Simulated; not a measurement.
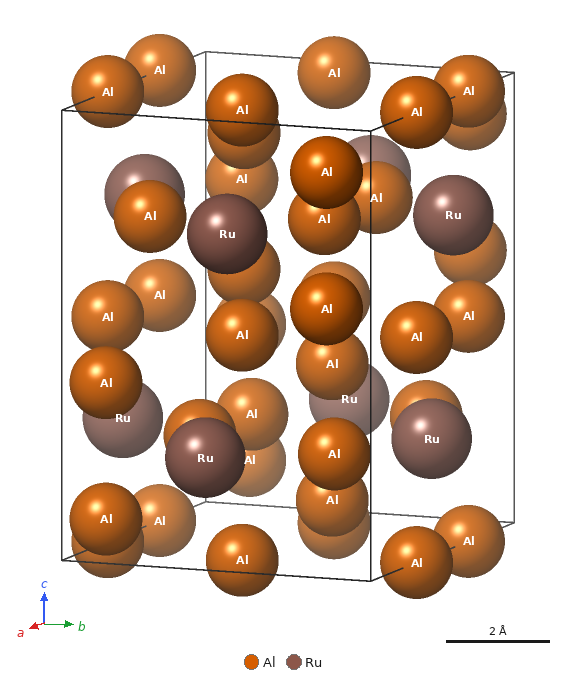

We look at a spheres-only model of the crystal slightly off an axis. Lines trace the edges of the conventional unit cell. Cell: a = 7.461 Å, b = 6.522 Å, c = 8.929 Å, α = 90.00°, β = 90.00°, γ = 90.00°.

- The stoichiometry is Al6Ru.
- The space group is Cmcm (No. 63); the lattice is base-centred orthorhombic.
- Content of the cell: 24 Al, 4 Ru (Z = 4).

The structure was taken from a structure listed in the Materials Project. Earlier steps of the study, as a rule a relaxation of our own, may have changed the cell and positions, so they can lie some per cent off the listed ones. The program was used for an electronic-structure calculation on it.

The r2SCAN single point behind this (14 atoms in its input) took 68 s of wall time on 4 threads of virtual AMD Turin (Zen 5), with a peak memory of 2.4 GiB. The host was shared with other jobs. The program was a development build.
